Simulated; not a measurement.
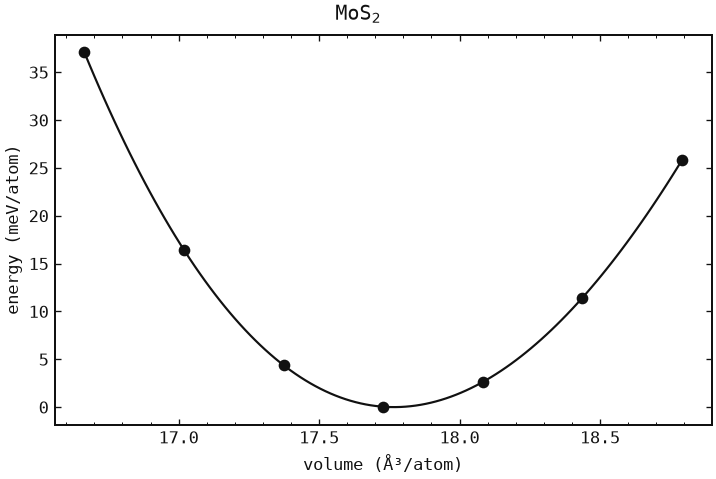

The picture above shows the energy against volume for MoS₂, space group R3m (No. 160).

Structure:
```
Mo S
1.0
     1.58000    0.91221    6.15000
    -1.58000    0.91221    6.15000
     0.00000   -1.82443    6.15000
Mo S
1 2
Direct
  0.00000 0.00000 0.00000
  0.41700 0.41700 0.41700
  0.25000 0.25000 0.25000
```

Calculation: plane-wave DFT, no spin polarisation; energies at scaled volumes of the given cell, shape and fractions fixed, counted from the fit's minimum, third-order Birch-Murnaghan fit. Level: PBEsol.

- k mesh: 10×10×10
- occupations: Fermi–Dirac
- smearing width: 0.05 eV
- potentials: built-in PAW
- wave cutoff: 420 eV
- density cutoff: 1680 eV

This calculation gives: equilibrium volume 17.77 Å³/atom and bulk modulus 155 GPa.

Now the level changes from PBEsol to LDA. How do these quantities change?

The equilibrium volume falls from 17.77 to 17.46 Å³/atom (−1.7 %) and the bulk modulus rises from 155 to 163 GPa (+5.2 %).

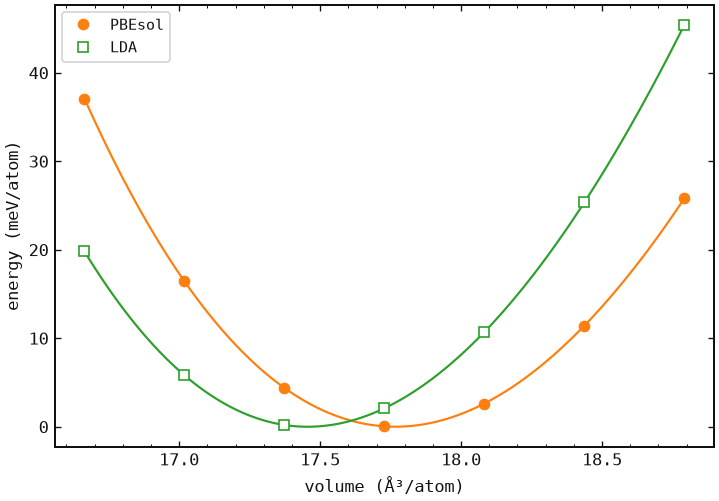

The two results together.

For both, limits of the calculation: shape and atomic fractions are frozen while scaling, which makes layered, chain and framework solids too stiff.

V0 and the bulk modulus come from third-order Birch–Murnaghan fits.

Wall-clock times with 3 atoms in the input: LDA single point (7 runs), 5.3 to 8.5 s each; PBEsol single point (7 runs), 6.2 to 12 s each; LDA equation of state, 44 s; PBEsol equation of state, 62 s. They ran on one thread of Intel Xeon at 2.3 GHz. This isn't a like-for-like benchmark. The hosts were shared, so the times are rough. The program was a development build.
